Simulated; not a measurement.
Consider AlN.

```
Al N
1.0
     3.13020    0.00000    0.00000
    -1.56510    2.71084    0.00000
     0.00000    0.00000    5.01802
Al N
2 2
Cartesian
  1.5651 0.9036 2.5051
  0.0000 1.8072 5.0142
  1.5651 0.9036 4.4197
  0.0000 1.8072 1.9107
```

Space group P6₃mc; a structure from a database of computed crystals, not necessarily the ambient phase.

Theory: DFT PBE, scalar-relativistic, plane waves, PAW.

Predict the valence pseudo-density and electron localisation function between the atoms.

Answer. Al–N (1.91 Å): the density is about 0.66 e/Å³ at the midpoint; the ELF peaks at about 0.90 in the valence shell of N, 0.7 Å from its nucleus, and is about 0.85 at the midpoint.

Does the calculation give a band gap?

Answer. It is gapped, with a Kohn–Sham gap of 4.0 eV on the k-point mesh (the band edges may lie off the mesh, which would make the gap smaller).

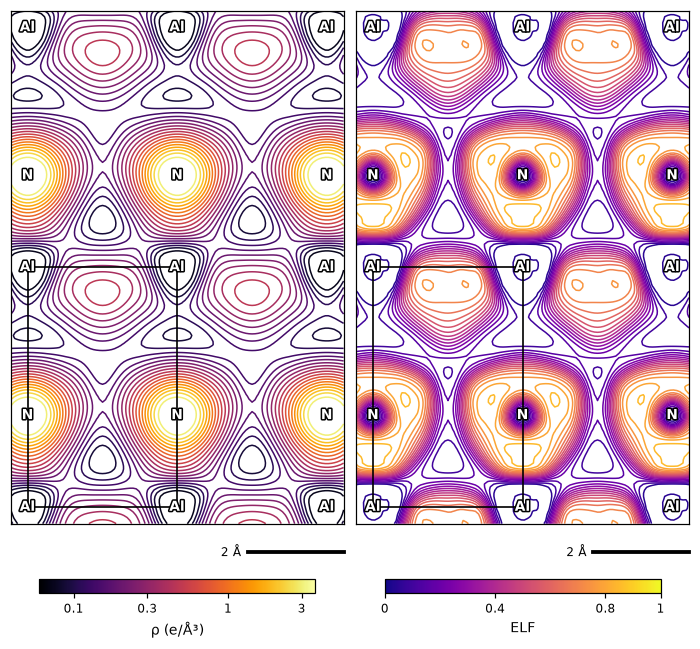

Computed valence pseudo-density and electron localisation function on the (010) plane of the conventional cell, in this order. Atoms just off the plane (Al, 0.9 Å away and N, 0.9 Å away) can leave unmarked features too.

In a PAW calculation such maps are meaningful between the atoms, not at the nuclei.

The PBE cell relaxation behind this (4 atoms in its input) took 2.7 s on 8 threads of Intel Xeon at 2.7 GHz, with a peak memory of 0.41 GiB. The command was `dft run input.yaml --threads 8 --pin off --max-ram 14336MiB --backend cpu --events-out ev --progress --plain --runs-dir out`. The host was shared, so the time is rough. The program was a development build.
